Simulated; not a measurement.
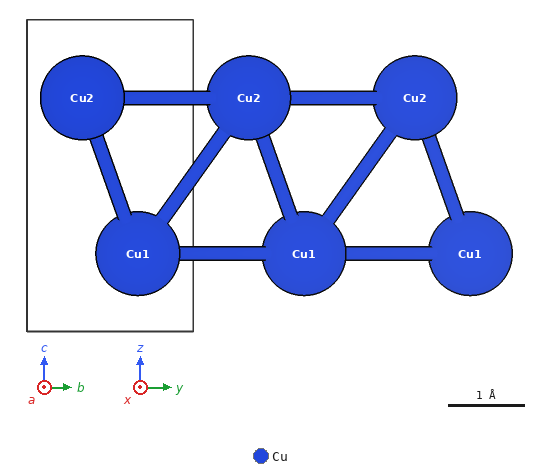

A scan of crystalline Cu (P6_3/mmc): the cell is strained along z alone, with the atoms kept at their fractional coordinates. x, y and z are the Cartesian axes of the input. The picture shows the reference cell. A ball-and-stick model of the cell of the calculation, repeated 4 × 3 × 1 with one cell outlined, seen along the a axis.

All numbers below come from DFT LDA, scalar-relativistic, plane waves, PAW. Set-up: plane-wave cutoff 420 eV; k-point mesh 21 × 21 × 12; occupations gaussian; smearing width 0.15 eV; no spin polarisation. Energies (free energies at the smearing named) are counted from the cell as listed in its source, which wasn't relaxed.

```
CELL_PARAMETERS angstrom
2.53410 0.00000 0.00000
-1.26705 2.19459 0.00000
0.00000 0.00000 4.11257
ATOMIC_POSITIONS crystal
Cu 0.33333 0.66667 0.25000
Cu 0.66667 0.33333 0.75000
```

What energies does the calculation give (the strain: −0.020, −0.015, −0.010, −0.005, 0.000, 0.005, 0.010, 0.015, 0.020)?

Answer.
```
strain  ΔE (meV/atom)
−0.020           −5.0
−0.015           −4.5
−0.010           −3.5
−0.005           −2.0
 0.000            0.0
 0.005            2.5
 0.010            5.4
 0.015            8.7
 0.020           12.5
```

The lowest computed point lies at the strain −0.02 (−5.0 meV/atom). The energy is still falling at the end of the range, so the minimum along this coordinate lies there or beyond. The unrelaxed reference is under a pressure of −8.1 GPa, which tilts the curve. The distortion keeps the space group P6_3/mmc. At the strain −0.02 the cell of the drawing goes c 4.113 → 4.030 Å.

Cost: 9 of the runs behind this (LDA single point; inputs of 2 atoms) needed 8.3 to 12 s of wall time each (median 9.2 s), on one thread (processor not recorded). Launch command: `dft run input.yaml --threads 1 --pin off --max-ram 1228MiB --backend cpu --events-out ev --progress --plain --runs-dir out`. The program was a development build.
